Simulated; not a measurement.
# A point defect in Si: what the electrons do

Supercell: a = 7.59 Å, b = 7.59 Å, c = 12.71 Å, α = 90.00°, β = 90.00°, γ = 120.00°.

Level of theory: DFT PBE, scalar-relativistic, plane waves, PAW.

Core electrons are frozen (PAW), so the maps are meaningful between the atoms, not at the nuclei.

Part 1: The defect

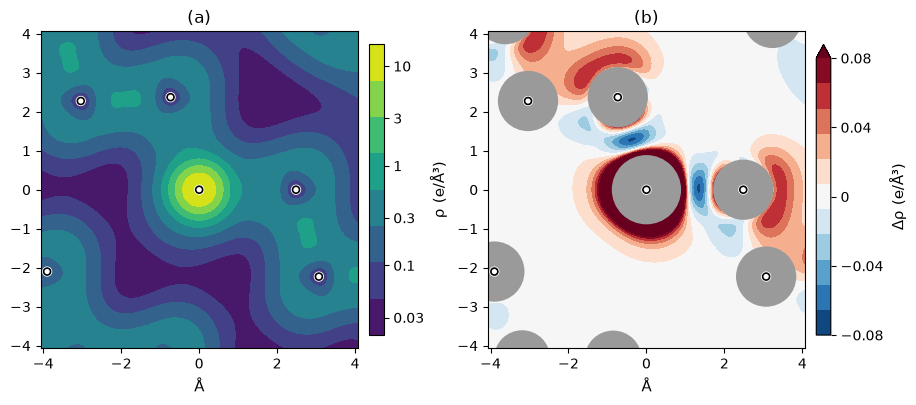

A point defect in Si, in a 32-site supercell (relaxed): (a) valence pseudo-density and (b) its difference from the perfect crystal, on a plane through the defect site (centre) and two of its neighbours; periodic copies of the defect may show near the edges. Circles mark nuclei; grey discs cover the cores in (b).

Host space group P6_3/mmc; k mesh 3×3×1, Gaussian smearing of 0.05 eV; spin-polarised. Periodic copies of the defect are only 7.6 Å apart, so its states may overlap. The defect started at one place with small seeded moments; other sites and spin states weren't tried.

Question: Which defect is it: interstitial H, Sn on a silicon site or a silicon vacancy?

Answer: Sn on a silicon site: the site holds an atom whose density differs from that of its host twins. Counted by group, the number of valence electrons is unchanged (the map also holds the semicore shells that the PAW files keep).

Part 2: States near the Fermi level

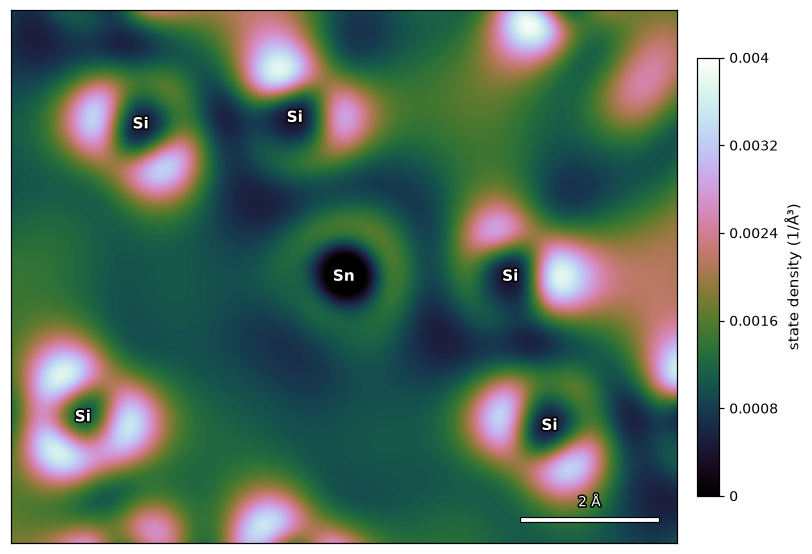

*Sn on a silicon site in Si (32-site supercell, relaxed). Density of the Kohn–Sham states between +0.15 and +0.76 eV from the Fermi level (set midway between the highest filled and lowest empty level), scaled to one electron: a map on a plane through the defect site (centre) and two of its neighbours; periodic copies of the defect may show near the edges.*

Question: Is this a localised defect state, and where does it sit?

Answer: The summed density of these states is spread over much of the cell: about 15 % lies on the five atoms within 2.6 Å of the site, out of 32. Shares are sums over atomic cells sized by the Bader volumes. Projected on a minimal set of atomic orbitals, a measure other than the cells, its character is Si 3p (55 %) and Si 3s (45 %). The window holds 3.3 one-electron states a cell. The perfect supercell's gap on this k mesh is 0.6 eV (semilocal functionals narrow gaps, and a coarse mesh can miss the band edges).

Part 3: Another window

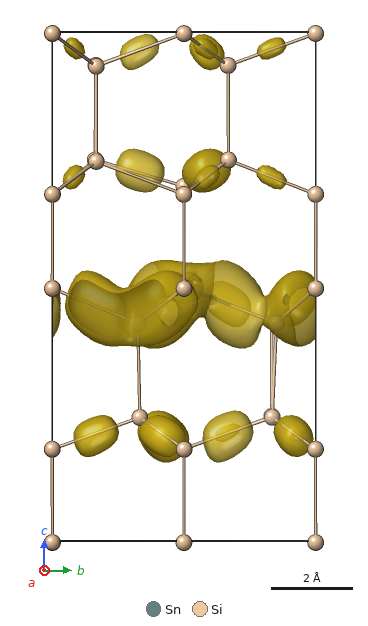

Sn on a silicon site in Si (32-site supercell, relaxed). Density of the Kohn–Sham states between −0.77 and −0.16 eV from the Fermi level (set midway between the highest filled and lowest empty level), scaled to one electron: yellow surface at 0.005 1/Å³, in the supercell (defect at the centre) seen along the a axis.

Question: Describe this state.

Answer: The summed density of these states is partly localised: about 35 % of it stands above the even share that like atoms far from the site hold, and about 35 % lies on the five atoms within 2.6 Å of the site, out of 32. The largest shares are on the Sn atom at the site (10 %) and three Si atoms 2.5 Å from the site (20 % together). Shares are sums over atomic cells sized by the Bader volumes. Projected on a minimal set of atomic orbitals, a measure other than the cells, its character is Si 3p (90 %) and Sn 5p (10 %). The window holds 2 spin-orbitals, filled. The perfect supercell's gap on this k mesh is 0.6 eV (semilocal functionals narrow gaps, and a coarse mesh can miss the band edges).

Part 4: Changing the charge

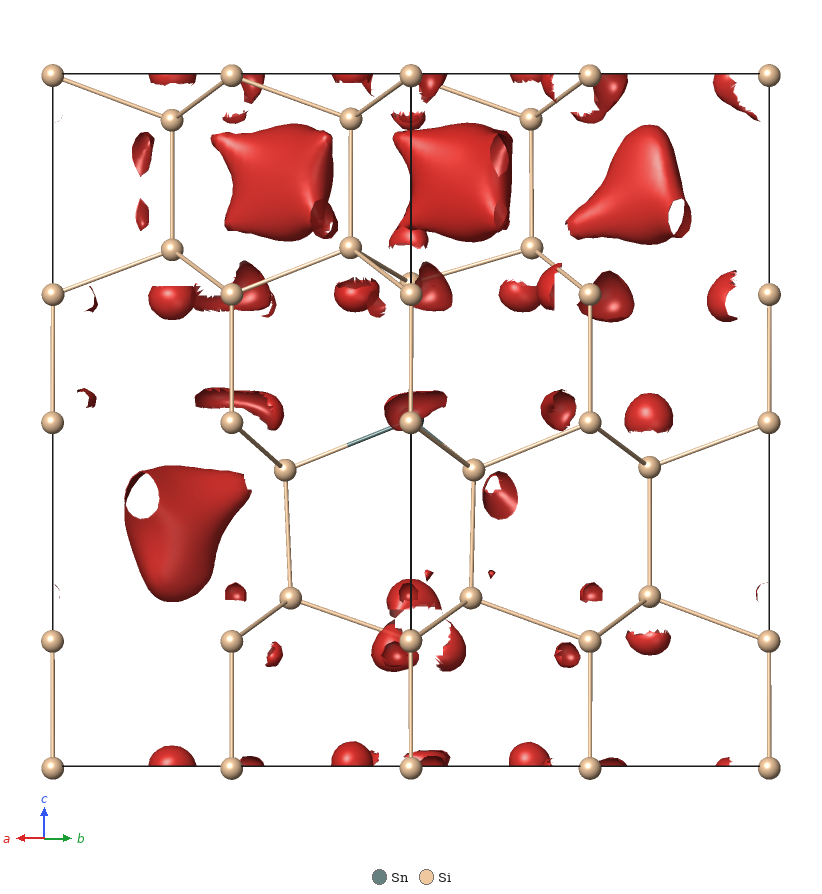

Sn on a silicon site in Si (32-site supercell, charge −1 at the neutral defect's positions). Change of density from the neutral defect, for each electron added, positive where density is gained: red surfaces at +0.003, none at −0.003 1/Å³, in the supercell (defect at the centre) seen along [110] (the regions close to the nuclei are left out). Cores are masked to 0.9 Å (Sn) and 0.8 Å (Si).

Host space group P6_3/mmc; k mesh 3×3×1, Gaussian smearing of 0.05 eV; spin-polarised; the charge is compensated by a uniform background, with no correction for the cell's size. Periodic copies of the defect are only 7.6 Å apart, so its states may overlap. The defect started at one place with small seeded moments; other sites and spin states weren't tried.

Question: Does the defect hold the charge?

Answer: The map is the change of the whole density, so it holds the host's screening as well as the carrier: under 10 % of it stands above the even share that like atoms far from the site hold, and about 15 % lies on the five atoms within 2.6 Å of the site, out of 32.
Shares are sums over atomic cells sized by the Bader volumes.
Neither charge state keeps a moment in this calculation; in the one with an odd electron count both spins share partly filled bands, which isn't shown to be the ground state.
The charged cell has no gap at its Fermi level and the moment changes by less than the charge: the charge is exchanged largely with partly filled bands or levels, so in this small cell it isn't a clean charge state of the defect, whatever the isolated defect does.

Run times: 5 timed runs behind this (inputs of 32 atoms) took 3.1 s to 3.8 min of wall time each (median 71 s), on 4 threads of AMD EPYC 7R43 (Zen 3). Launch command: `dft run input.yaml --threads 4 --pin off --max-ram 10240MiB --backend cpu --events-out ev --progress --plain --runs-dir out`. The machines were shared, and the program was a development build.
